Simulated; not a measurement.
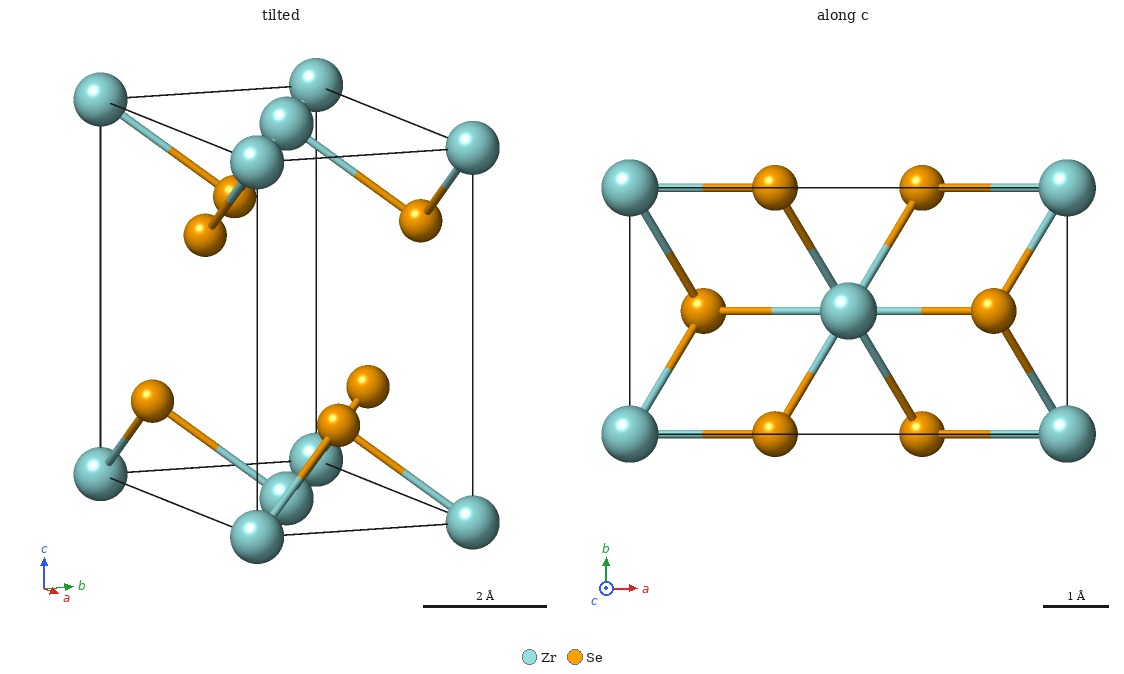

An orthographic ball-and-stick view of the structure, slightly off an axis and along the c axis. Thin lines show the conventional unit cell, with boundary atoms drawn in all their periodic places.

ZrSe2, space group C2/m (No. 12), a = 6.73 Å, b = 3.79 Å, c = 6.18 Å, α = 90.00°, β = 90.00°, γ = 90.00°.

The calculation used DFT, r2SCAN, plane waves, PAW, with an energy cutoff of 500 eV, k-points about 0.25 Å⁻¹ apart, no spin polarisation.

Classify it as metallic or gapped, with the value.

A semiconductor at this level, with a gap of 0.64 eV, indirect; the smallest direct gap is 1.20 eV.

Give the pressure and its sign.

The computed pressure is -0.3 GPa (stretched: it would shrink). The stress isn't hydrostatic: its largest component is 2.0 GPa in size.

Starting structure: a structure based on an entry of the Crystallography Open Database. The cell was then strained or its atoms displaced on purpose. A calculation with the program used it as input.

Timing: the r2SCAN single point behind this (3 atoms in its input) took 12 s (wall time) on 4 threads of Arm Neoverse V1, with a peak memory of 0.78 GiB. The host was shared with other jobs. The program was a development build.
